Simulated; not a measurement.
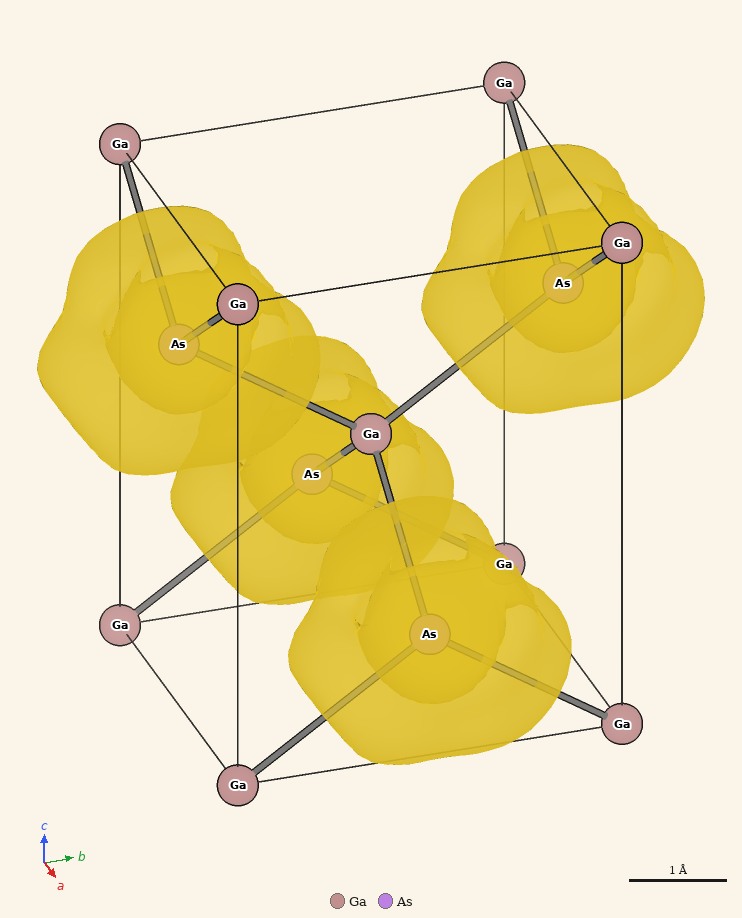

GaAs. Isosurface of the electron localisation function at 0.6 (yellow), seen at an oblique angle. Only the valence region is drawn (cores and ρ < 0.01 e/Å³ removed). Sticks mark near contacts.

Space group Imm2; changed on purpose from its base cell (strain +0.1125 x Voigt [0, 0, 0, 1, 0, 0], atoms carried along); not relaxed (largest force 0.8 eV/Å).

Computed with DFT r2SCAN, scalar-relativistic, plane waves, PAW.

```xyz
4
Lattice="0.0000 2.6678 -2.6678 0.0000 -2.9859 -2.9859 -5.6537 0.0000 0.0000" Properties=species:S:1:pos:R:3 pbc="T T T"
Ga   -2.8268   -0.1590   -2.8268
Ga    0.0000    0.0000    0.0000
As   -1.4134   -1.4929   -1.4929
As   -4.2403    1.3339   -1.3339
```

Q: Where are the electrons localised?

A: At this value the surface marks out two regions on As in which the atom's valence shell and bonds are merged, counted in one cell of 4 atoms. Regions shared between cells count once. Along the contacts the grid gives the following. Ga–As (2.36 Å): the ELF peaks at about 0.80 between the atoms; localised, covalent bonding. Ga–As (2.54 Å): the ELF peaks at about 0.80 between the atoms (a covalent bond).

Q: Does the calculation give a band gap?

A: It is gapped, with a Kohn–Sham gap of 0.60 eV at the computed k-points (the band edges may lie off the mesh, which would make the gap smaller).

The r2SCAN single point behind this (2 atoms in its input) took 51 s of wall time on one thread of Intel Xeon at 2.5 GHz (Skylake/Cascade Lake), with a peak memory of 0.54 GiB. Command: `dft run input.yaml --threads 1 --pin off --max-ram 2560MiB --backend cpu --events-out ev --progress --plain --runs-dir out`. The host was shared, and the program was a development build.
